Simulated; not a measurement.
SnO2: single-point calculation

SnO2 (slab, 12 atoms in the cell), computed with DFT PBEsol, scalar-relativistic, plane waves, PAW, no spin polarisation.

The structure derives from an entry of the Crystallography Open Database. Figures and captions count atoms from 1; the log counts them from 0 in places.

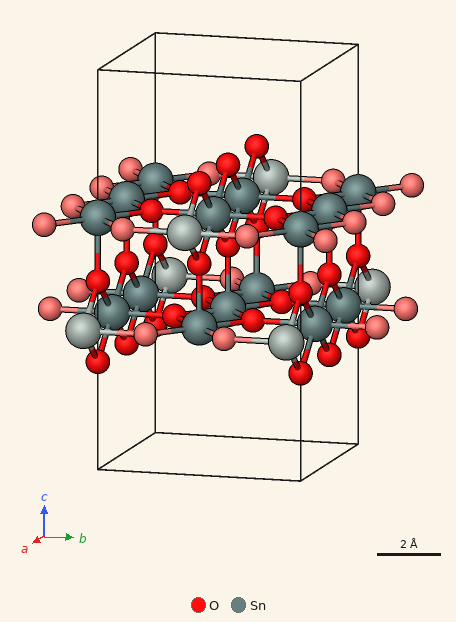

Figure 1. The structure as given in the input (ball-and-stick view of the 2 × 1 repeat of the cell, with the vacuum cut short, seen slightly off an axis; neighbours outside the cell are drawn fainter).

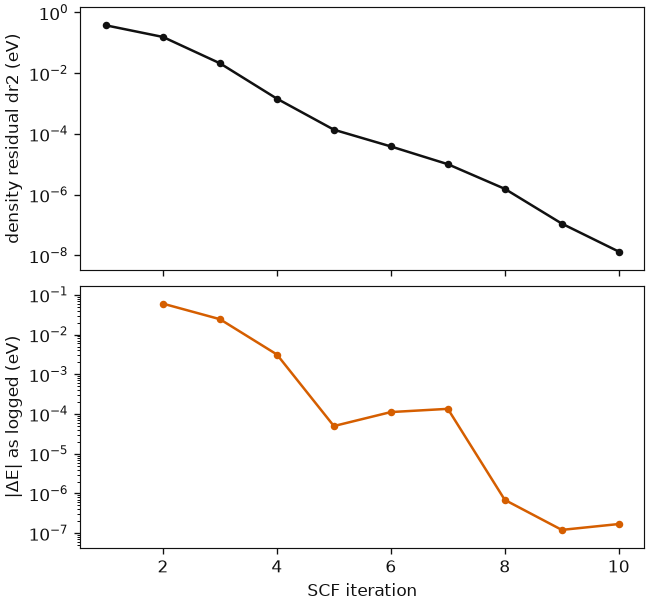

Figure 2. Convergence of the self-consistent field: density residual dr2 and size of the energy change against the SCF iteration. The residual falls at every step.

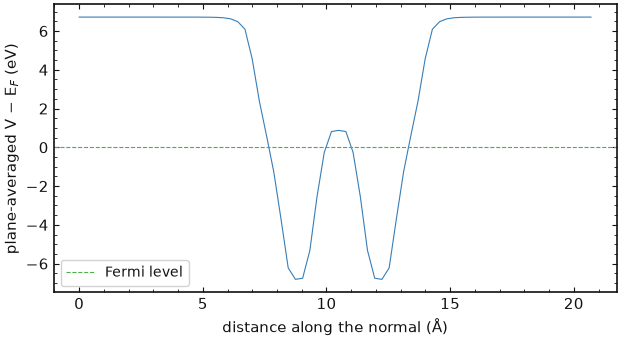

Figure 3. Plane average of the electrostatic potential energy of an electron across the cell, from the Fermi level. The vacuum level lies 6.72 eV above the Fermi level.

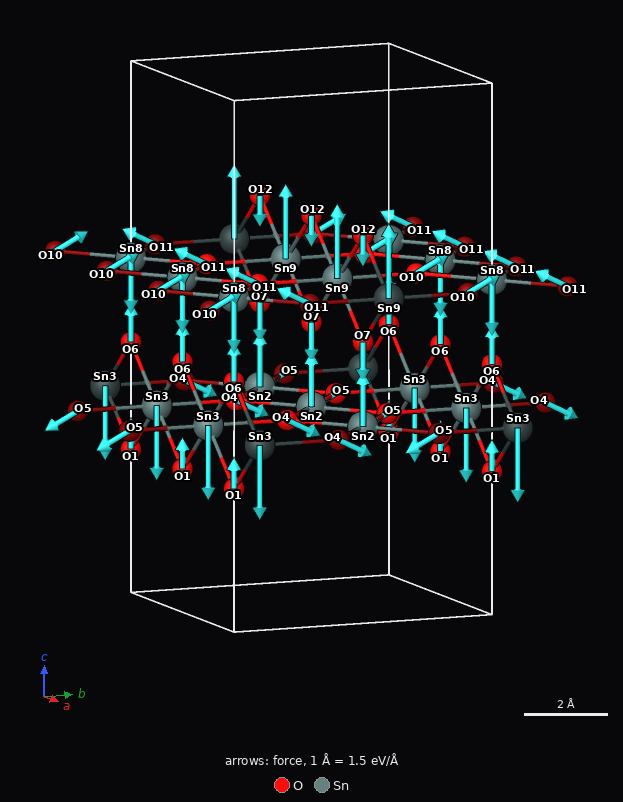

Figure 4. Forces on the atoms as teal arrows (ball-and-stick view of the 2 × 1 repeat of the cell, with the vacuum cut short, seen slightly off an axis; neighbours outside the cell are drawn fainter; atoms are numbered from 1 in the order of the input). The largest act on Sn3, Sn9 (2.78 eV/Å); Sn2, Sn8 (2.07 eV/Å); O4, O5, O6, O7, O10, O11 (1.50 eV/Å); O1, O12 (1.20 eV/Å). The geometry is not a stationary point of this energy.

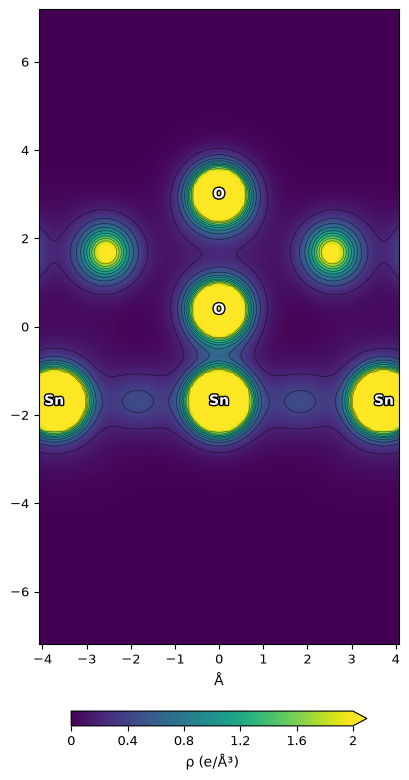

Figure 5. Valence pseudo-density on the (110) plane of the calculation cell, a cut from vacuum to vacuum. Atoms in the plane: Sn and O. Sn–O (2.07 Å): ρ at the midpoint is about 0.66 e/Å³. The density dies away to nearly zero in the vacuum. In a PAW calculation such maps are meaningful between the atoms, not at the nuclei.

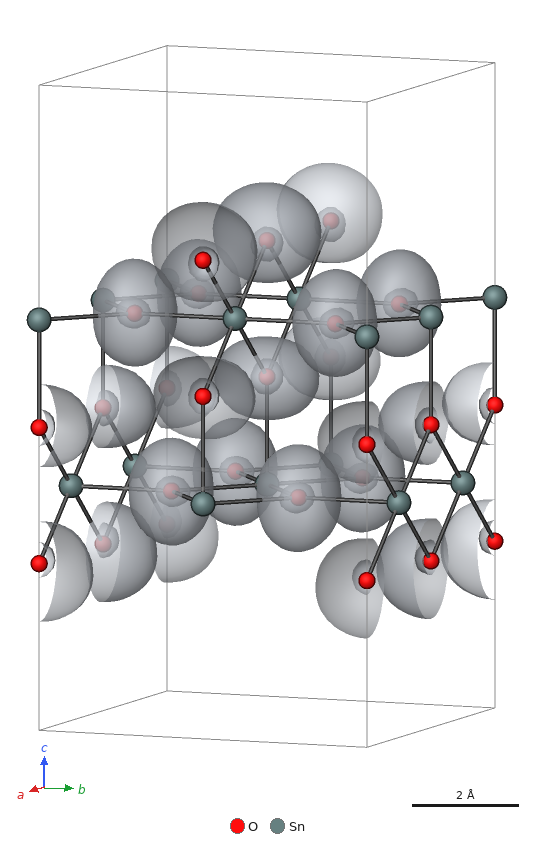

Figure 6. Isosurface of the ELF at 0.65 (grey), seen slightly off an axis. Core shells and regions of very low density are left out. Sticks mark near contacts. Counts are for one cell; the picture repeats the cell along the surface.  Values along the shortest contacts: Sn–O (2.07 Å): the ELF is about 0.20 at the midpoint.

The input and output of the run follow.

Input
```yaml
crystal:
  lattice:
    - [3.2120647285, 0.0, 0.0]
    - [0.0, 6.7443703666, 0.0]
    - [0.0, 0.0, 20.9852728198]
  atoms:
    - { symbol: O, position: [0.0, 0.0, 0.3573934952] }
    - { symbol: Sn, position: [0.0, 0.5, 0.4196535301] }
    - { symbol: Sn, position: [0.5, 0.0, 0.4196535301] }
    - { symbol: O, position: [0.5, 0.3062763835, 0.4196535301] }
    - { symbol: O, position: [0.5, 0.6937236165, 0.4196535301] }
    - { symbol: O, position: [0.0, 0.0, 0.481913565] }
    - { symbol: O, position: [0.0, 0.5, 0.518086435] }
    - { symbol: Sn, position: [0.0, 0.0, 0.5803464699] }
    - { symbol: Sn, position: [0.5, 0.5, 0.5803464699] }
    - { symbol: O, position: [0.5, 0.8062763835, 0.5803464699] }
    - { symbol: O, position: [0.5, 0.1937236165, 0.5803464699] }
    - { symbol: O, position: [0.0, 0.5, 0.6426065048] }
basis:
  ecutwfc: 420
kpoints:
  mp_grid: { grid: [8, 4, 1] }
hamiltonian:
  xc: pbesol
scf:
  occupations: { method: gaussian, width: 0.05 }
output:
  forces: true
  stress: true
  eigenvalues: true
  write_density: true
  write_potential: true
  elf: true
  volumetric_format: npy
efield:
  axis: 3
  dipole_correction: true
```

Launched with:
```bash
dft run input.yaml --threads 1 --pin off --max-ram 2560MiB --backend cpu --events-out ev --progress --plain --runs-dir out
```

The program's output
```
Engine: dft, x86_64-unknown-linux-gnu
Pseudopotentials: kind: paw
Pseudopotential: O, paw, valence charge 6, recommended cutoff 420 eV (normal), O.paw
Pseudopotential: Sn, paw, valence charge 14, recommended cutoff 420 eV (normal), Sn.paw
Functional definition: PBEsol
  exchange = pbesol_x
  correlation = pbesol_c
Crystal: 12 atoms, lattice volume = 454.611 Å³
Basis set: ecut = 420 eV, 8947 PW (Γ), exchange–correlation on 48×96×288 points (8 copies of the dense FFT grid, shifted against one another)
Bands: 64, of which v1, the nominal top of the filled ones, is band 52 counted from 1 (51 counted from 0)
Symmetry: 4 space group operations
k-points: 15 of 32
Non-local potential: O, projectors of the file, l = 0: 2, l = 1: 2, l = 2: 1
Non-local potential: Sn, projectors of the file, l = 0: 2, l = 1: 2, l = 2: 2, l = 3: 2
PAW form: soft (Blöchl's): semilocal exchange-correlation on the pseudo side does not see the compensation charge
PAW frozen core: O, regenerated for the run's functional, and the local potential with it (the file was generated under x = pbe(κ = 0.804, μ = 0.2195149727645171), c = pbe(β = 0.06672455060314922))
PAW frozen core: Sn, regenerated for the run's functional, and the local potential with it (the file was generated under x = pbe(κ = 0.804, μ = 0.2195149727645171), c = pbe(β = 0.06672455060314922))
PAW one-centre angular grid: O, 110 points (default); XC on 64 Gauss nodes
PAW one-centre angular grid: Sn, 590 points (default); XC on 64 Gauss nodes
Initial density: superposition of atomic densities (neutral atoms: chi_scale 0, normalization atom), corrected by the library's trained network
Initial wavefunctions: pseudopotential atomic-orbital guess
Functional: x = pbesol(κ = 0.804, μ = 0.12345679012345678), c = pbesol(β = 0.046)
SCF iter   1: F=—  HF=-28282.112539 eV  |F-HF|=—  |Δ(HF+E_count)|=         —  Δρ=9.33e-3  dr2=3.76e-1  ethr=1.77e-3  p=-0.000 e·Å  D=-6.90e-15 V/Å  ΔV_dip=0.00 eV  dr2_dipole=1.65e-8  V_vac-E_F(+/−)=6.51/6.51 eV  ⟨swp⟩=8.1  Hψ=4364  notcnv=0  defer=26
efield: sawtooth ramp at fractional position 0.9500 (placed from the atoms, in the widest stretch of the axis that holds none; the zero of the levels goes with the place), width 0.1000; the density the first Hamiltonian is built on has a dipole p = -0.000 e·Å; the dipole correction subtracts the counter field D = -6.90e-15 V/Å, which shifts the + side's vacuum level by +0.00 eV against the − side's; the planar-averaged density in the ramp window peaks in size at 8.7e-6 e/Å³
preconditioner: auto → Resta (q_TF=auto, 2.134 Å⁻¹)  ε∞=2.0  [insulator: Δε(μ)=0.431 eV  Ē_g=18.003 eV  σ=0.050 eV  W_gap=1.00  n_scr=64 (ndim 8)  ℏωp=17.8 eV  f_vac=0.637  D(μ)=0.00/eV (n_scr^D=0)  ε∞_Penn≈2.0  vacuum switching on, ρ_ref=2.4e-2 e/Å³]
SCF iter   2: F=—  HF=-28282.052404 eV  |F-HF|=—  |Δ(HF+E_count)|=   6.01e-2  Δρ=5.85e-3  dr2=1.56e-1  ethr=3.62e-4  p=-0.000 e·Å  D=-2.90e-5 V/Å  ΔV_dip=0.00 eV  dr2_dipole=6.87e-8  V_vac-E_F(+/−)=6.71/6.71 eV  ⟨swp⟩=3.3  Hψ=1711  notcnv=0  defer=99
SCF iter   3: F=—  HF=-28282.027968 eV  |F-HF|=—  |Δ(HF+E_count)|=   2.44e-2  Δρ=1.86e-3  dr2=2.12e-2  ethr=1.50e-4  p=0.000 e·Å  D=7.51e-6 V/Å  ΔV_dip=-0.00 eV  dr2_dipole=1.20e-8  V_vac-E_F(+/−)=6.73/6.73 eV  ⟨swp⟩=2.3  Hψ=1312  notcnv=0  defer=99
SCF iter   4: F=—  HF=-28282.024823 eV  |F-HF|=—  |Δ(HF+E_count)|=   3.15e-3  Δρ=7.15e-4  dr2=1.45e-3  ethr=2.04e-5  p=-0.000 e·Å  D=-5.14e-6 V/Å  ΔV_dip=0.00 eV  dr2_dipole=7.55e-9  V_vac-E_F(+/−)=6.71/6.71 eV  ⟨swp⟩=2.2  Hψ=1427  notcnv=0  defer=99
SCF iter   5: F=—  HF=-28282.024873 eV  |F-HF|=—  |Δ(HF+E_count)|=   4.98e-5  Δρ=2.03e-4  dr2=1.38e-4  ethr=1.40e-6  p=0.000 e·Å  D=2.50e-5 V/Å  ΔV_dip=-0.00 eV  dr2_dipole=7.04e-8  V_vac-E_F(+/−)=6.72/6.72 eV  ⟨swp⟩=2.1  Hψ=1549  notcnv=0  defer=99
SCF iter   6: F=—  HF=-28282.024985 eV  |F-HF|=—  |Δ(HF+E_count)|=   1.12e-4  Δρ=9.24e-5  dr2=3.88e-5  ethr=1.33e-7  p=-0.000 e·Å  D=-1.25e-4 V/Å  ΔV_dip=0.00 eV  dr2_dipole=1.92e-6  V_vac-E_F(+/−)=6.72/6.72 eV  ⟨swp⟩=2.0  Hψ=1534  notcnv=0  defer=99
SCF iter   7: F=—  HF=-28282.025121 eV  |F-HF|=—  |Δ(HF+E_count)|=   1.35e-4  Δρ=4.27e-5  dr2=1.01e-5  ethr=3.73e-8  p=0.000 e·Å  D=9.84e-5 V/Å  ΔV_dip=-0.00 eV  dr2_dipole=1.17e-6  V_vac-E_F(+/−)=6.72/6.72 eV  ⟨swp⟩=2.3  Hψ=1277  notcnv=0  defer=99
SCF iter   8: F=—  HF=-28282.025120 eV  |F-HF|=—  |Δ(HF+E_count)|=   6.88e-7  Δρ=1.95e-5  dr2=1.56e-6  ethr=9.76e-9  p=-0.000 e·Å  D=-2.94e-5 V/Å  ΔV_dip=0.00 eV  dr2_dipole=9.62e-8  V_vac-E_F(+/−)=6.72/6.72 eV  ⟨swp⟩=2.3  Hψ=1176  notcnv=0  defer=99
SCF iter   9: F=—  HF=-28282.025120 eV  |F-HF|=—  |Δ(HF+E_count)|=   1.21e-7  Δρ=6.75e-6  dr2=1.12e-7  ethr=1.50e-9  p=0.000 e·Å  D=8.36e-7 V/Å  ΔV_dip=-0.00 eV  dr2_dipole=2.62e-10  V_vac-E_F(+/−)=6.72/6.72 eV  ⟨swp⟩=2.1  Hψ=1206  notcnv=0  defer=99
SCF iter  10: F=-28282.025120 eV  HF=-28282.025120 eV  |F-HF|=2.54e-8  |Δ(HF+E_count)|=   1.70e-7  Δρ=2.22e-6  dr2=1.34e-8  ethr=9.62e-11  p=0.000 e·Å  D=9.48e-7 V/Å  ΔV_dip=-0.00 eV  dr2_dipole=2.59e-11  V_vac-E_F(+/−)=6.72/6.72 eV  ⟨swp⟩=25.5  Hψ=9083  notcnv=0
SCF 1 converged in 10 iterations: F = -28282.025120 eV  dr2 = 1.34e-8
  greatest PAW one-centre occupation: 0.996 electrons in one spin orbital (limit 2), on the Sn atom at site 8 (counted from 0), in its partial waves of l = 2
WARN: The output density's exchange-correlation potential varies sharply where the density is thin. Do not read a vacuum level from v_tot or v_xc, or from such a field of the output density. On a cell that repeats whose density bears no net charge and no dipole along the vacuum's axis use v_es (v_loc + v_h of the components); under efield.dipole_correction with no amplitude use v_es + v_field, which holds any external_charges[].barrier, or the levels of the report's work_function block, which leave it out; under a non-zero efield.amplitude the vacuum is tilted and has no level; on a cell that repeats and bears such a dipole with no correction it is tilted too, and efield.dipole_correction with no amplitude gives each side of its ramp a level where efield: is served; in a cell that repeats whose density bears a net charge (total_charge, or a fill off its count) it is curved and has none; of a slab under crystal.periodic whose density bears no net charge use v_es, which has a level on each side, short of where the two are joined; of another it falls or rises all the way out and has none; of a slab beside external_charges read slab_vacuum_level instead, which it has where they leave it neutral. The grid or the basis barely resolves most such structure, and the values can differ between equally converged runs; as a rule a tighter scf.convergence.dr2_threshold does not remove it. Where the density itself ripples (under the LDA too) a higher basis.ecutwfc lessens it. The files hold the spikes' plane waves up to the density's cutoff. Files: v_tot_of_output_density and the like, and their columns of v_z.tsv (output.write_potential); v_xc_of_output_density and the like, and their columns of v_comp_z.tsv (output.write_potential_components). Measured: with its Gaussian average of σ = 0.25 Å subtracted twice, the exchange-correlation potential is over 0.1 eV at 98 of the grid points where the equally averaged density (valence and model cores) is under 1e-3 e/Å³, and 0.238 eV at the most among them, at an averaged density of 3.2e-7 e/Å³. The input density's (outcome.potential() and, of a run that writes arrays, v_tot and v_xc) is over 0.1 eV, so measured, at 10 points of its own thin density, 0.116 eV at the most. See output.write_potential in the manual, Limitations
SCF converged after 10 iterations
Free energy (F): -28282.025120 eV
Harris-Foulkes:  -28282.025120 eV  (|F-HF|=2.54e-8)
Internal energy: -28282.025120 eV  (E = F + TS)
E sigma→0 (E₀):  -28282.025120 eV
Fermi energy:    -1.289990 eV
Dipole field:    D = -0.000004 V/Å  (p = -0.000009 e·Å, saw-weighted, corrected)
Work function:   Φ+ = 6.7186 eV   Φ− = 6.7185 eV
Levels:          The Fermi level and band energies are counted from a zero that moves with the ramp; work functions are not
--- Per-component energies (eV) ---
  E_band       = -1425.839297
  E_kinetic    = 2149.204259
  E_local      = -82495.172028  (includes V_loc(G=0)·N_el)
  E_nonlocal   = 275.990613
  E_hartree    = 40764.447856
  E_xc         = -2086.112622
  E_vxc        = -1120.846274  (∫ρ·V_xc dr)
  E_paw        = -17517.537029  (= ΣΔE_a)
  E_vpaw       = -1763.923214  (= ΣTr[D̂ρ^β])
  E_aug_tail   = 0.019508  (compensation charges beyond the density's cutoff)
  E_efield     = 0.000000  (sawtooth field / dipole correction)
  E_vefield    = 0.000000  (∫n·V_field dr)
  E_ewald      = 30625.712661
  E_core_change = 1.421662  (= ΣΔE_core)
  E_smearing   = -0.000000  (= −TS)
  E_closure    = 0.000000  (closes the sum)
  Σ components = -28282.025120   (vs F -28282.025120, Δ=0.00e0)
--- Forces (eV/Å), atoms counted from 1 ---
  atom   1  O      0.00000000     0.00000000     1.19525894
  atom   2  Sn     0.00000000     0.00000000     2.06543395
  atom   3  Sn     0.00000000     0.00000000    -2.78051980
  atom   4  O      0.00000000     1.33883689    -0.67415564
  atom   5  O      0.00000000    -1.33883689    -0.67415564
  atom   6  O      0.00000000     0.00000000     1.49954416
  atom   7  O      0.00000000     0.00000000    -1.49952823
  atom   8  Sn     0.00000000     0.00000000    -2.06544709
  atom   9  Sn     0.00000000     0.00000000     2.78050202
  atom  10  O      0.00000000     1.33884231     0.67416109
  atom  11  O      0.00000000    -1.33884231     0.67416109
  atom  12  O      0.00000000     0.00000000    -1.19525037
  max |Σ_I F_I| component: 4.47e-6 eV/Å
--- Stress (GPa, compression-positive) ---
       -2.509279       0.000000       0.000000
        0.000000       1.911620       0.000000
        0.000000       0.000000      -0.472430
  P = ⅓ Tr σ = -0.3567 GPa (-3.567 kbar)
--- Band table (eV; the first three rows and the last of 15) ---
  k-point 0: bands = ["-23.6213", "-23.6091", "-22.9162", "-22.9157", "-22.9102", "-22.9050", "-22.8633", "-22.8594", "-22.8008", "-22.8004", "-22.3479", "-22.1412", "-21.5406", "-21.4937", "-21.4319", "-21.4316", "-21.4029", "-21.3986", "-21.3111", "-21.3109", "-20.7761", "-19.7779", "-19.7599", "-19.7032", "-19.1076", "-18.1130", "-17.0506", "-16.9566", "-9.7226", "-8.4808", "-7.2470", "-6.3214", "-6.2917", "-6.1291", "-6.0531", "-5.8174", "-5.0308", "-4.9850", "-4.5485", "-4.2808", "-4.1823", "-4.0735", "-4.0365", "-3.9355", "-3.3577", "-3.1419", "-3.0510", "-2.1055", "-1.9982", "-1.9272", "-1.6868", "-1.4950", "-1.1078", "-0.5369", "2.3690", "2.6584", "3.7751", "4.2411", "4.2714", "4.3385", "4.5702", "5.1516", "5.5164", "6.0661"]
  k-point 1: bands = ["-23.5984", "-23.5890", "-22.9156", "-22.9153", "-22.9092", "-22.9056", "-22.8627", "-22.8599", "-22.8008", "-22.8005", "-22.3418", "-22.1950", "-21.5301", "-21.4976", "-21.4318", "-21.4316", "-21.4026", "-21.3995", "-21.3120", "-21.3119", "-20.7353", "-20.1568", "-19.7314", "-19.7105", "-18.7427", "-18.1555", "-16.9976", "-16.9416", "-9.6037", "-8.6312", "-7.6686", "-6.9537", "-6.0260", "-5.8740", "-5.7693", "-5.7342", "-4.8834", "-4.8071", "-4.7444", "-4.4878", "-4.2842", "-3.9282", "-3.9124", "-3.8653", "-3.6032", "-3.4013", "-2.5983", "-2.0990", "-1.9765", "-1.9279", "-1.7492", "-1.5989", "-0.7741", "-0.4137", "2.3005", "2.5058", "3.7011", "4.0661", "4.3127", "4.3944", "4.7603", "5.1897", "5.6589", "6.1641"]
  k-point 2: bands = ["-23.5713", "-23.5713", "-22.9149", "-22.9149", "-22.9072", "-22.9072", "-22.8612", "-22.8612", "-22.8006", "-22.8006", "-22.2935", "-22.2935", "-21.5106", "-21.5106", "-21.4317", "-21.4317", "-21.4013", "-21.4013", "-21.3128", "-21.3128", "-20.5483", "-20.5483", "-19.7227", "-19.7227", "-18.3422", "-18.3422", "-16.9347", "-16.9346", "-9.1935", "-9.1935", "-7.5646", "-7.5646", "-5.8134", "-5.8134", "-5.6579", "-5.6579", "-4.7992", "-4.7992", "-4.5605", "-4.5605", "-4.3030", "-4.3030", "-3.8140", "-3.8140", "-3.5493", "-3.5493", "-2.2048", "-2.2048", "-1.9417", "-1.9417", "-1.7604", "-1.7604", "-0.3515", "-0.3515", "2.2352", "2.2352", "3.8184", "3.8184", "4.3902", "4.3902", "5.0915", "5.0915", "6.1406", "6.1406"]
  k-point 14: bands = ["-23.7175", "-23.7175", "-23.1440", "-23.1440", "-22.8938", "-22.8938", "-22.8444", "-22.8444", "-22.6901", "-22.6901", "-22.1365", "-22.1364", "-21.8073", "-21.8073", "-21.4107", "-21.4107", "-21.3830", "-21.3830", "-21.2065", "-21.2064", "-20.0982", "-20.0982", "-18.7187", "-18.7187", "-17.9561", "-17.9561", "-16.0722", "-16.0722", "-9.7472", "-9.7472", "-8.7625", "-8.7625", "-7.8324", "-7.8324", "-7.2703", "-7.2703", "-5.8034", "-5.8034", "-5.5661", "-5.5661", "-4.0881", "-4.0881", "-3.7122", "-3.7122", "-3.5015", "-3.5015", "-2.9661", "-2.9661", "-1.8981", "-1.8981", "-1.5076", "-1.5076", "0.7378", "0.7378", "4.3867", "4.3867", "4.8922", "4.8922", "5.0509", "5.0509", "7.2125", "7.2125", "8.0192", "8.0192"]
```

Results in brief

```csv
quantity,value
outcome,converged
electrons treated,104
free energy,−28282.0251 eV
"work function, top face",6.72 eV
"work function, bottom face",6.72 eV
Fermi energy,−1.290 eV
gap on the k-point mesh,0.37 eV
work function (upper face),6.72 eV
largest force (length of the vector),2.781 eV/Å
hardware,"1 thread of Intel Xeon (Granite Rapids), 16 GiB of memory available, shared host"
wall time,24 s
peak memory,0.77 GiB
```

Notes

The program warns: the exchange-correlation potential is rough where the density is thin.
